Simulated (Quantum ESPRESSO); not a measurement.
## PbO₂: geometry relaxation (part 2 of 2)

The same run, continued: PbO₂ (I4/mmm, 3 atoms in the cell); Kohn-Sham DFT of a periodic cell, PBEsol, GBRV 1.5 PBEsol, no spin polarisation (Quantum ESPRESSO 7.5); cutoff 612.26 eV, 9×9×9 k-mesh, fermi-dirac of 0.05 eV. The structure derives from a Materials Project entry.

## What the program printed, continued
```
    -8.0052  -7.6897  -6.0473  -5.9851  -5.9248  -5.5657  -4.6010   1.5195
     5.2642   5.4250   8.2916   8.9844   9.1025  11.3724  16.3648  18.4108
    19.0170  19.5669  19.6517  25.5339

          k =-0.0000-0.4691 0.4738 (  1383 PWs)   bands (ev):

    -7.9717  -7.7554  -6.0236  -6.0000  -5.9546  -5.1969  -5.0181   1.6746
     5.4562   5.7860   7.6037   8.7149   9.1392  11.5637  17.4026  17.5748
    19.0170  19.3703  19.8520  24.7619

          k = 0.6254 0.0000 0.0000 (  1383 PWs)   bands (ev):

    -8.0618  -7.5490  -6.0750  -5.9560  -5.9527  -5.9078  -4.2132   1.4154
     5.0640   5.0917   9.1059   9.2239   9.3093  10.9568  15.2644  18.8484
    19.0230  19.7817  19.8574  25.4938

          k =-0.0000-0.6254 0.6317 (  1378 PWs)   bands (ev):

    -8.0683  -7.5571  -6.0713  -5.9528  -5.9131  -5.8224  -4.2938   1.3158
     5.0691   5.1168   8.9670   9.1951   9.2287  11.0987  15.7316  18.5342
    19.0186  19.7120  19.8884  25.7001

          k = 0.0000 0.0000 0.1579 (  1403 PWs)   bands (ev):

    -8.7262  -6.8249  -6.1637  -6.1637  -5.9772  -5.9577  -5.4484   5.4726
     7.0211   7.0211   7.6187   8.4258   8.4258   9.1083  15.5495  16.7124
    16.7124  19.0057  21.9964  24.4994

          k = 0.1564 0.1564 0.0000 (  1384 PWs)   bands (ev):

    -8.6149  -7.0445  -6.1586  -6.1246  -5.9751  -5.9577  -5.2306   4.7853
     6.9378   6.9903   7.6400   7.7906   8.6612   9.8367  15.7072  16.7270
    17.0305  19.0102  22.7647  24.2399

          k = 0.2345 0.2345-0.0790 (  1375 PWs)   bands (ev):

    -8.3617  -7.3715  -6.1256  -6.0667  -5.9746  -5.9312  -4.9218   3.7109
     6.5886   6.7127   7.2744   7.8650   8.7077  10.7775  15.7820  17.3927
    17.7254  19.0142  23.1606  24.0511

          k = 0.3127 0.3127-0.1579 (  1386 PWs)   bands (ev):

    -8.2103  -7.4473  -6.1058  -6.0348  -5.9505  -5.8614  -4.8185   2.9207
     6.2230   6.6610   6.8013   8.0289   8.5807  11.4770  16.2102  18.2136
    18.2648  19.0153  22.4825  24.0345

          k =-0.3127-0.3127 0.4738 (  1391 PWs)   bands (ev):

    -8.2086  -7.3688  -6.1015  -6.0303  -5.9211  -5.8055  -4.8410   2.5938
     6.0220   6.4576   6.8163   8.1890   8.3957  11.7711  16.4823  18.4725
    18.7663  19.0159  21.9957  24.2159

          k =-0.2345-0.2345 0.3948 (  1390 PWs)   bands (ev):

    -8.1967  -7.4238  -6.1013  -6.0428  -5.9147  -5.8680  -4.8002   2.7652
     6.0625   6.3179   7.1541   8.2163   8.3455  11.5964  16.1981  18.3057
    18.6971  19.0153  22.1407  24.4703

          k =-0.1564-0.1564 0.3158 (  1386 PWs)   bands (ev):

    -8.2703  -7.4528  -6.1084  -6.0700  -5.9594  -5.9313  -4.8286   3.4199
     6.3159   6.3994   7.5791   8.0922   8.4688  10.9948  15.6149  17.8143
    18.0954  19.0143  22.6783  24.5963

          k =-0.0782-0.0782 0.2369 (  1384 PWs)   bands (ev):

    -8.5200  -7.1975  -6.1326  -6.1232  -5.9846  -5.9488  -5.0790   4.4435
     6.6622   6.6664   7.7548   8.2312   8.5118  10.0566  15.3043  17.2187
    17.3261  19.0117  22.8830  24.6671

          k = 0.3127 0.1564 0.0000 (  1379 PWs)   bands (ev):

    -8.3073  -7.4633  -6.0995  -6.0502  -5.9858  -5.9288  -4.8507   3.5094
     6.2038   6.4130   7.9134   8.0423   8.9003  10.6394  15.3553  17.7488
    17.9067  19.0141  22.3028  24.6480

          k = 0.3909 0.2345-0.0790 (  1383 PWs)   bands (ev):

    -8.1111  -7.6285  -6.0690  -6.0222  -5.9543  -5.8064  -4.7619   2.6865
     5.8065   6.3699   7.4117   8.2860   8.9291  11.2565  15.9116  18.2082
    18.4919  19.0155  21.5133  24.5000

          k =-0.2345-0.3909 0.5527 (  1389 PWs)   bands (ev):

    -8.1045  -7.5767  -6.0610  -6.0170  -5.9303  -5.6004  -4.8578   2.2254
     5.5732   6.5267   6.9383   8.5147   8.7794  11.6255  16.6098  18.1982
    18.9978  19.0166  20.9073  24.4691

          k =-0.1564-0.3127 0.4738 (  1383 PWs)   bands (ev):

    -8.1004  -7.5809  -6.0608  -6.0190  -5.9294  -5.5991  -4.8579   2.2362
     5.5793   6.5087   6.9538   8.5526   8.7204  11.6133  16.5550  18.2517
    19.0074  19.0169  20.9283  24.4829

          k =-0.0782-0.2345 0.3948 (  1377 PWs)   bands (ev):

    -8.0953  -7.6452  -6.0682  -6.0272  -5.9543  -5.8035  -4.7593   2.7191
     5.8230   6.3454   7.4293   8.3034   8.8499  11.2294  15.8223  18.2778
    18.5240  19.0157  21.5781  24.5065

          k =-0.0000-0.1564 0.3158 (  1373 PWs)   bands (ev):

    -8.2935  -7.4796  -6.0983  -6.0579  -5.9878  -5.9240  -4.8436   3.5618
     6.2267   6.3845   7.9321   8.0403   8.8057  10.6196  15.2637  17.7701
    17.9790  19.0144  22.4083  24.6051

          k = 0.3127 0.0000 0.1579 (  1377 PWs)   bands (ev):

    -8.3033  -7.4681  -6.0950  -6.0558  -5.9890  -5.9245  -4.8511   3.5153
     6.2328   6.3823   7.9974   8.0348   8.8001  10.6451  15.3492  17.7000
    17.9695  19.0142  22.3067  24.7605

          k = 0.4691 0.1564 0.0000 (  1386 PWs)   bands (ev):

    -7.9249  -7.8204  -6.0422  -6.0144  -5.9439  -5.8462  -4.5584   2.2394
     5.3926   5.8392   8.2845   8.6513   9.1497  11.0711  15.3774  18.7680
    18.9818  19.0154  20.4665  25.1437

          k =-0.1564-0.4691 0.6317 (  1388 PWs)   bands (ev):

    -7.9555  -7.7673  -6.0372  -5.9980  -5.9310  -5.5679  -4.6854   1.7706
     5.1184   6.0263   7.7529   8.8679   9.1606  11.3995  16.3010  18.4801
    19.0160  19.2468  19.9680  25.1012

          k =-0.0782-0.3909 0.5527 (  1389 PWs)   bands (ev):

    -7.9715  -7.7579  -6.0255  -6.0001  -5.9412  -5.2397  -4.9805   1.6919
     5.1094   6.4056   7.1726   8.8797   9.1214  11.5535  17.1607  17.8143
    19.0167  19.2447  19.9500  24.8175

          k =-0.0000-0.3127 0.4738 (  1376 PWs)   bands (ev):

    -7.9380  -7.8055  -6.0210  -6.0176  -5.9593  -5.4794  -4.8557   2.0435
     5.3665   6.6629   6.9131   8.6261   9.1011  11.4549  16.5259  18.2204
    19.0039  19.0167  20.4529  24.5229

          k = 0.3909-0.0782 0.2369 (  1389 PWs)   bands (ev):

    -8.1043  -7.6349  -6.0661  -6.0224  -5.9596  -5.8044  -4.7646   2.6862
     5.8221   6.3597   7.4778   8.2791   8.8463  11.2641  15.8974  18.2306
    18.4920  19.0152  21.5464  24.6095

          k = 0.4691 0.0000 0.1579 (  1382 PWs)   bands (ev):

    -7.9198  -7.8242  -6.0418  -6.0139  -5.9487  -5.8434  -4.5609   2.2374
     5.4162   5.8171   8.3668   8.6461   9.0598  11.0822  15.3737  18.8362
    18.9117  19.0155  20.4986  25.2113

          k =-0.0782-0.5473 0.7107 (  1385 PWs)   bands (ev):

    -8.0171  -7.6548  -6.0611  -5.9537  -5.9220  -5.7347  -4.4107   1.4366
     4.9414   5.4982   8.5451   9.0600   9.3541  11.1840  15.8870  18.7566
    19.0189  19.2287  19.9541  25.6700

          k =-0.0000-0.4691 0.6317 (  1386 PWs)   bands (ev):

    -7.9820  -7.7300  -6.0455  -5.9564  -5.9359  -5.4361  -4.6726   1.3961
     4.8759   5.8926   7.9071   9.0569   9.3374  11.3997  16.7551  18.2100
    18.9442  19.0176  20.0093  25.4855

          k =-0.2345 0.5473-0.3948 (  1392 PWs)   bands (ev):

    -8.1018  -7.5780  -6.0591  -6.0144  -5.9341  -5.6033  -4.8609   2.2155
     5.5779   6.5456   6.9793   8.5081   8.7170  11.6453  16.5998  18.2385
    18.9656  19.0162  20.9612  24.5351

          k =-0.1564 0.6254-0.4738 (  1382 PWs)   bands (ev):

    -7.9576  -7.7623  -6.0356  -5.9986  -5.9331  -5.5701  -4.6899   1.7632
     5.1309   6.0225   7.8172   8.8500   9.0963  11.4252  16.2897  18.5269
    19.0162  19.1835  20.0414  25.1754

          k =-0.0782 0.7036-0.5527 (  1376 PWs)   bands (ev):

    -8.0203  -7.6488  -6.0603  -5.9565  -5.9228  -5.7350  -4.4137   1.4329
     4.9602   5.4815   8.6220   9.0362   9.2912  11.2026  15.8794  18.7385
    19.0190  19.2976  19.9340  25.7115

          k =-0.0782 0.5473-0.3948 (  1394 PWs)   bands (ev):

    -7.9750  -7.7514  -6.0216  -6.0011  -5.9442  -5.2443  -4.9845   1.6771
     5.1125   6.4237   7.2168   8.8251   9.1104  11.5924  17.1742  17.8372
    19.0165  19.1593  20.0439  24.8445

          k =-0.0000 0.6254-0.4738 (  1390 PWs)   bands (ev):

    -7.9881  -7.7199  -6.0435  -5.9586  -5.9371  -5.4395  -4.6773   1.3876
     4.8862   5.8911   7.9681   9.0123   9.3042  11.4339  16.7406  18.2307
    18.9598  19.0175  20.0280  25.5553

          k =-0.0000 0.4691-0.3158 (  1379 PWs)   bands (ev):

    -7.9488  -7.7928  -6.0177  -6.0154  -5.9644  -5.4817  -4.8609   2.0199
     5.3650   6.6904   6.9511   8.5817   9.0963  11.4974  16.5919  18.2081
    18.9174  19.0165  20.5034  24.5633

          k = 0.0000 0.0000 0.3158 (  1375 PWs)   bands (ev):

    -8.3593  -7.4230  -6.0949  -6.0949  -6.0075  -5.9389  -4.8560   3.8358
     6.2037   6.2037   8.1103   8.7551   8.7551  10.0903  14.7604  17.8610
    17.8610  19.0133  22.2050  24.8795

          k = 0.3127 0.3127 0.0000 (  1388 PWs)   bands (ev):

    -8.1440  -7.6104  -6.0827  -6.0064  -5.9803  -5.7704  -4.8340   2.8405
     6.1697   6.7050   6.8063   8.0866   9.0219  11.2218  16.1606  18.0331
    18.1038  19.0152  21.9800  23.9705

          k =-0.3127-0.3127 0.6317 (  1379 PWs)   bands (ev):

    -8.0628  -7.6557  -6.0541  -6.0085  -5.9577  -5.5034  -4.9131   2.2141
     5.8005   6.2776   6.9862   8.3617   9.0320  11.5562  16.7862  18.0553
    18.7765  19.0166  20.8884  24.1709

          k =-0.2345-0.2345 0.5527 (  1386 PWs)   bands (ev):

    -8.0769  -7.6124  -6.0478  -6.0251  -5.9232  -5.5018  -4.8643   2.0243
     5.6057   5.8998   7.4536   8.5999   8.8703  11.5902  16.6666  18.2215
    19.0166  19.2067  20.4457  24.6583

          k =-0.1564-0.1564 0.4738 (  1391 PWs)   bands (ev):

    -8.0292  -7.6881  -6.0482  -6.0399  -5.9125  -5.7841  -4.6570   2.3061
     5.6308   5.7579   8.0152   8.6424   8.7719  11.2733  15.7368  18.5571
    19.0153  19.0800  20.7262  25.0018

          k =-0.0782-0.0782 0.3948 (  1375 PWs)   bands (ev):

    -8.1124  -7.6642  -6.0610  -6.0470  -5.9841  -5.9249  -4.6498   2.9853
     5.8500   5.8724   8.3836   8.5504   8.8363  10.7046  14.9159  18.3995
    18.5339  19.0149  21.4396  24.9702

          k =-0.2345-0.3909 0.7107 (  1379 PWs)   bands (ev):

    -7.9646  -7.7790  -6.0196  -6.0185  -5.9599  -5.4791  -4.8546   2.0308
     5.3502   6.6864   6.8883   8.5937   9.1810  11.4678  16.6212  18.1343
    18.9700  19.0165  20.4186  24.4812

          k =-0.1564-0.3127 0.6317 (  1388 PWs)   bands (ev):

    -7.9866  -7.7417  -6.0272  -6.0015  -5.9399  -5.2373  -4.9791   1.7020
     5.0969   6.3755   7.1933   8.8453   9.1770  11.5355  17.1444  17.8350
    19.0167  19.2204  19.9499  24.7926

          k =-0.0782-0.2345 0.5527 (  1378 PWs)   bands (ev):

    -7.9696  -7.7506  -6.0416  -5.9991  -5.9284  -5.5660  -4.6830   1.8035
     5.1113   5.9912   7.7714   8.9047   9.1138  11.3514  16.2116  18.5676
    19.0163  19.2637  19.9799  25.0905

          k =-0.0000-0.1564 0.4738 (  1379 PWs)   bands (ev):

    -7.8972  -7.8460  -6.0470  -6.0157  -5.9437  -5.8438  -4.5525   2.2937
     5.3901   5.8013   8.3001   8.6901   9.0701  11.0122  15.2832  18.8458
    19.0000  19.0156  20.5271  25.0784

          k =-0.0782-0.3909 0.7107 (  1386 PWs)   bands (ev):

    -7.8872  -7.8521  -6.0350  -5.9562  -5.9455  -5.2296  -4.8905   1.4599
     4.7866   6.5663   7.1642   9.0185   9.3917  11.4758  17.1759  18.0124
    18.6598  19.0169  20.0642  25.1556

          k =-0.0000-0.3127 0.6317 (  1386 PWs)   bands (ev):

    -7.9200  -7.8179  -6.0370  -5.9565  -5.9439  -5.2285  -4.8907   1.4714
     4.7841   6.5312   7.1944   9.0335   9.3722  11.4565  17.0873  18.1001
    18.6727  19.0170  20.0627  25.1686

          k =-0.0782 0.7036-0.3948 (  1391 PWs)   bands (ev):

    -7.8995  -7.8354  -6.0306  -5.9578  -5.9488  -5.2353  -4.8979   1.4425
     4.7995   6.5761   7.2225   8.9810   9.3394  11.5328  17.1534  18.0769
    18.6315  19.0168  20.1174  25.1992

          k =-0.0000-0.0000 0.4738 (  1371 PWs)   bands (ev):

    -7.8773  -7.8612  -6.0477  -6.0126  -6.0126  -5.9174  -4.4282   2.3689
     5.4676   5.4676   8.7305   9.0533   9.0533  10.6734  14.6696  19.0154
    19.0836  19.0836  20.4245  25.1619

          k =-0.2345-0.2345 0.7107 (  1388 PWs)   bands (ev):

    -7.9975  -7.7287  -6.0281  -6.0030  -5.9502  -5.1907  -5.0142   1.6983
     5.4353   5.7451   7.5946   8.7043   9.2199  11.5164  17.3218  17.6482
    19.0168  19.3664  19.8103  24.7021

          k =-0.1564-0.1564 0.6317 (  1382 PWs)   bands (ev):

    -8.0310  -7.6602  -6.0529  -5.9872  -5.9208  -5.5612  -4.5958   1.5617
     5.2401   5.3882   8.2750   8.9635   9.1757  11.2941  16.2861  18.4758
    19.0171  19.5626  19.6572  25.4644

          k =-0.0782-0.0782 0.5527 (  1380 PWs)   bands (ev):

    -7.9922  -7.6908  -6.0638  -5.9895  -5.9093  -5.8788  -4.3785   1.8232
     5.2536   5.2902   8.8404   9.0045   9.0922  10.9582  15.2297  19.0140
    19.1997  19.5263  19.7300  25.3589

          k =-0.0782-0.2345 0.7107 (  1386 PWs)   bands (ev):

    -8.0136  -7.6940  -6.0500  -5.9586  -5.9322  -5.4331  -4.6702   1.4269
     4.8595   5.8531   7.9294   9.0523   9.3554  11.3429  16.6718  18.2670
    18.9737  19.0186  20.0034  25.4946

          k =-0.0000-0.1564 0.6317 (  1379 PWs)   bands (ev):

    -8.0479  -7.6167  -6.0666  -5.9564  -5.9180  -5.7331  -4.4063   1.4852
     4.9239   5.4539   8.5656   9.0934   9.3226  11.0998  15.8062  18.7835
    19.0201  19.3040  19.9453  25.6032

          k = 0.0000 0.0000 0.6317 (  1371 PWs)   bands (ev):

    -8.0918  -7.5080  -6.0807  -5.9564  -5.9564  -5.9034  -4.2064   1.4774
     5.0436   5.0436   9.1795   9.2400   9.2400  10.8477  15.1898  18.8801
    19.0268  19.8437  19.8437  25.3986

          k =-0.0782-0.0782 0.7107 (  1378 PWs)   bands (ev):

    -8.0986  -7.5176  -6.0775  -5.9548  -5.9086  -5.8215  -4.2877   1.3708
     5.0391   5.0783   8.9600   9.1921   9.2699  10.9932  15.6591  18.5634
    19.0192  19.7415  19.8999  25.6085

     the Fermi energy is     9.4216 ev

!    total energy              =    -228.22278043 Ry
     estimated scf accuracy    <          1.7E-10 Ry
     smearing contrib. (-TS)   =      -0.00042782 Ry
     internal energy E=F+TS    =    -228.22235261 Ry

     The total energy is F=E-TS. E is the sum of the following terms:
     one-electron contribution =     -36.30488027 Ry
     hartree contribution      =      38.85044174 Ry
     xc contribution           =     -77.39570623 Ry
     ewald contribution        =    -153.37220786 Ry

     convergence has been achieved in   9 iterations

     negative rho (up, down):  1.568E-02 0.000E+00

     Forces acting on atoms (cartesian axes, Ry/au):

     atom    1 type  1   force =    -0.00000000    0.00000000   -0.00000000
     atom    2 type  2   force =     0.00000000   -0.00000000    0.00000000
     atom    3 type  2   force =    -0.00000000    0.00000000   -0.00000000

     Total force =     0.000000     Total SCF correction =     0.000000

     Computing stress (Cartesian axis) and pressure

     negative rho (up, down):  1.568E-02 0.000E+00
          total   stress  (Ry/bohr**3)                   (kbar)     P=      -84.93
  -0.00062629  -0.00000000  -0.00000000          -92.13       -0.00       -0.00
  -0.00000000  -0.00062629   0.00000000           -0.00      -92.13        0.00
  -0.00000000   0.00000000  -0.00047941           -0.00        0.00      -70.52

     BFGS Geometry Optimization
     Energy error            =      3.4E-50 Ry
     Gradient error          =      1.4E-25 Ry/Bohr

     bfgs converged in   1 scf cycles and   0 bfgs steps
     (criteria: energy <  1.0E-05 Ry, force <  4.0E-04 Ry/Bohr)

     End of BFGS Geometry Optimization

     Final energy             =    -228.2227804312 Ry
Begin final coordinates

ATOMIC_POSITIONS (alat)
Pb               0.0000000000        0.0000000000        0.0000000000
O                1.0659238956        1.0659238956        1.0553701937
O                0.3553079652        0.3553079652        0.3517900646
End final coordinates

=------------------------------------------------------------------------------=
   JOB DONE.
=------------------------------------------------------------------------------=
```

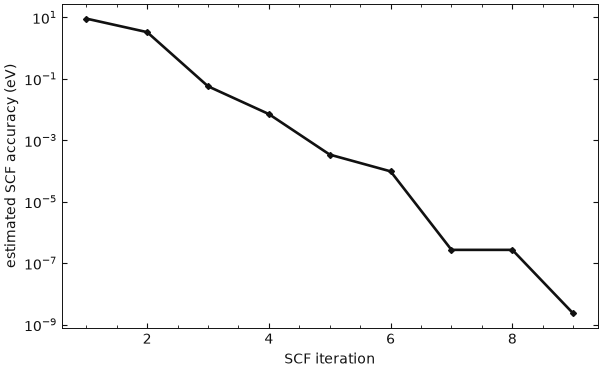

*Convergence of the self-consistent field: estimated SCF accuracy against the iteration.*

The field takes 9 iterations in all.

This output came from the following input.

## The input
```
&CONTROL
  calculation = 'relax'
  prefix = 'pwscf'
  outdir = './tmp'
  pseudo_dir = './pseudo'
  tprnfor = .true.
  tstress = .true.
  disk_io = 'low'
  nstep = 40
  forc_conv_thr = 0.0004
  etot_conv_thr = 1d-05
/
&SYSTEM
  ibrav = 0
  A = 3.84034723
  nat = 3
  ntyp = 2
  ecutwfc = 45
  ecutrho = 360
  nbnd = 20
  occupations = 'smearing'
  smearing = 'fd'
  degauss = 0.00367493
/
&ELECTRONS
  conv_thr = 6d-10
  electron_maxstep = 120
  mixing_beta = 0.5
/
&IONS
  ion_dynamics = 'bfgs'
/
ATOMIC_SPECIES
Pb   207.2000 pb_pbesol_v1.uspp.F.UPF
O     15.9990 o_pbesol_v1.2.uspp.F.UPF
CELL_PARAMETERS alat
   0.0000000000    0.7106159304    0.7035801291
   0.7106159304    0.0000000000    0.7035801291
   0.7106159304    0.7106159304    0.0000000000
ATOMIC_POSITIONS alat
Pb     0.0000000000    0.0000000000    0.0000000000
O      1.0659238956    1.0659238956    1.0553701937
O      0.3553079652    0.3553079652    0.3517900646
K_POINTS automatic
9 9 9 0 0 0
```

Launch command:
```bash
OMP_NUM_THREADS=1 mpirun -n 2 pw.x -nk 2 -in pw.in > pw.out
```

## Results in brief

| quantity | value |
| --- | --- |
| outcome | converged |
| space group (tolerance 0.01 Å) | I4/mmm (139) |
| electrons treated | 26 |
| free energy | −3105.1291 eV |
| Fermi energy | 9.422 eV |
| gap on the k-point mesh | none (metallic) |
| pressure | −8.49 GPa |
| final volume | 40.25 Å³ |
| largest force (length of the vector) | under 0.001 eV/Å |
| hardware | 2 threads of AMD EPYC (Zen 5), 64 GiB of memory available, shared host |
| wall time | 10 s (CPU time 20 s) |
| peak memory | 0.3 GiB |

Notes on the run: negative rho. Spin–orbit coupling is left out, which matters for Pb. The cell is under a tension of 8.5 GPa at this level, so it is not at its volume of zero pressure.
